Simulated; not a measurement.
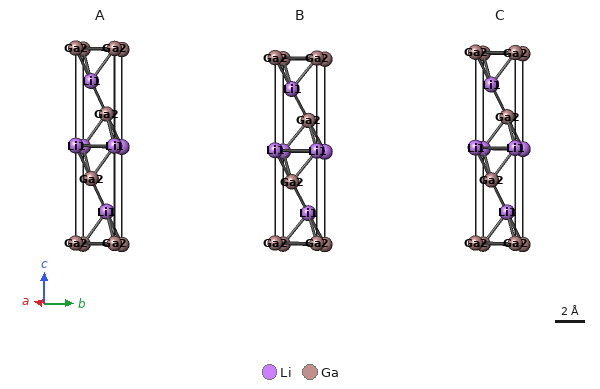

3 geometries from one relaxation of solid LiGa (set up in R-3m), in shuffled order. Style: ball-and-stick. Shown: the conventional cell (3 times the calculation's cell), from a free direction. Lengths and directions refer to the drawn axes.

Case: Mg replaced by Li, relaxed.

Computed with DFT r2SCAN, scalar-relativistic, plane waves, PAW. Settings: plane-wave cutoff 500 eV; k-point mesh 15 × 15 × 15; occupations gaussian; smearing width 0.1 eV; no spin polarisation; cell and atoms relaxed; force threshold 0.025 eV/Å; at most 60 steps.

**Order the frames from highest to lowest energy.**

B, C, A. They are steps 0, 1, 5, at +0.123 eV per cell of the calculation, +16.9 meV per cell of the calculation relative to the last. The energy falls by 0.123 eV per cell of the calculation in 4 accepted moves (5 points after the start). All forces vanish by symmetry, so only the cell relaxes. Pressure: −2.65 GPa at the start and −0.03 GPa at the end. At 1 point the geometry stayed and the basis and grid were re-selected for the new cell (energy shift of 0.3 meV per cell of the calculation at most each time). No atom moves by more than 0.005 Å relative to the cell. Cell: a = b 3.095 → 2.871 Å (−7.2 %), c 12.934 → 13.607 Å (+5.2 %). Volume −9.5 %. Among the contacts that change: Ga2–Ga2 3.095 → 2.871 Å, Li1–Li1 3.095 → 2.871 Å, Li1–Ga2 2.800 → 2.809 Å. Bond angles that change, for instance: Li1–Ga2–Li1 112.9° → 118.5°, Li1–Ga2–Li1 67.1° → 61.5°. The space group stays R-3m (No. 166).

Run time: the r2SCAN cell relaxation behind this (2 atoms in its input) needed 34 s on 4 threads of Arm Neoverse V1, with a peak memory of 0.6 GiB. Command: `dft run input.yaml --threads 4 --pin off --max-ram 9216MiB --backend cpu --events-out ev --progress --plain --runs-dir out`. The host was shared, so the time is rough. The program was a development build.
